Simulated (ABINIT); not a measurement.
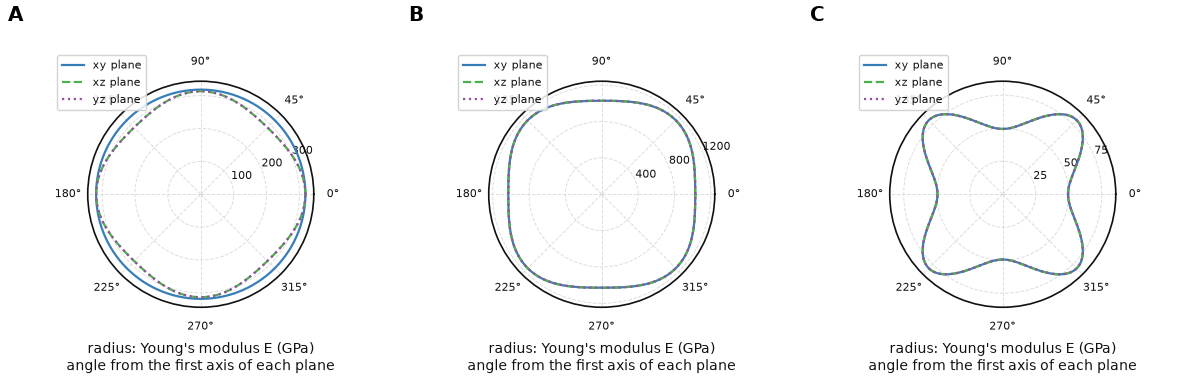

Each panel shows the Young's modulus as a function of direction in the xy, xz and yz planes for one of these solids: AlN, P6_3mc (No. 186), 10.5 Å³/atom; C, Fd-3m (No. 227), 5.6 Å³/atom; ZnSe, F-43m (No. 216), 22.3 Å³/atom.

Computed with ABINIT 10.8.3: plane-wave DFT, no spin polarisation; elastic constants in Voigt order on the axes of the given cell. Level: PBEsol.

Question: Which panel belongs to which solid?

Answer: A is AlN (E along x, y, z: 318, 318, 313 GPa); B is C (E along x, y, z: 1030, 1030, 1030 GPa); C is ZnSe (E along x, y, z: 49.4, 49.4, 49.4 GPa).

Run times: 3 timed runs behind this (PBEsol elastic-constant) took 3.7 to 35 min of wall time each, on 1 to 4 threads or MPI ranks of various AMD EPYC and Intel Xeon processors. Shared hosts.
